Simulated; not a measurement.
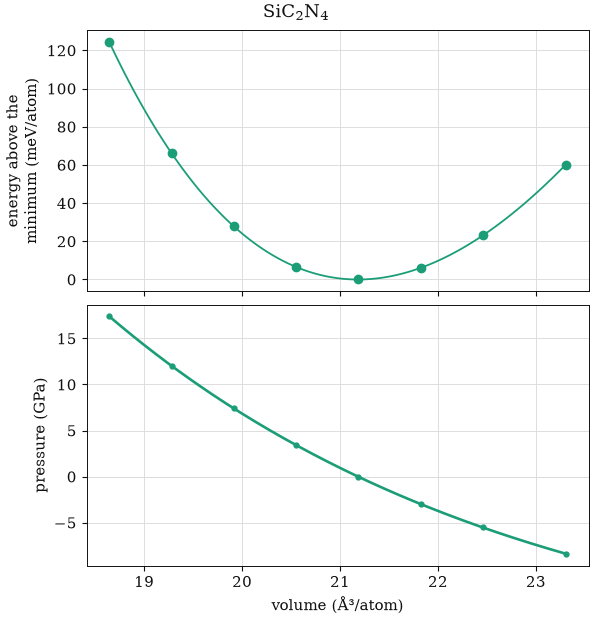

Plotted: energy above the minimum and pressure against volume for SiC₂N₄, space group Pn-3m (No. 224).

Cell as given: a = 6.669 Å, b = 6.669 Å, c = 6.669 Å, α = 90.00°, β = 90.00°, γ = 90.00°; 14 atoms.

Computed with an electronic-structure code: third-order Birch-Murnaghan fit to density functional energies at scaled volumes of the given relaxed cell, shape and atoms relaxed at each volume (as far as symmetry leaves them free); energies count from the fitted minimum; plane waves with PAW datasets, Γ-centred k mesh. Level: PBEsol, no spin polarisation.

- wave cutoff: 420 eV
- k mesh: 4×4×4
- occupations: Gaussian
- smearing width: 0.02 eV

The numbers behind the figure:

```tsv
volume (Å³/atom)	energy above the minimum (meV/atom)	pressure (GPa)
18.644	124.2	17.39
19.280	66.1	12.02
19.915	27.8	7.40
20.551	6.5	3.42
21.187	0.0	-0.02
21.822	6.1	-2.98
22.458	23.1	-5.53
23.305	60.2	-8.38
```

Timing: 8 of the runs behind this (inputs of 14 atoms) took 4.5 to 8.4 s of wall time each (median 5.8 s), on 4 threads of Intel Xeon 6975P-C (Granite Rapids). The hosts were shared, and the program was a development build.
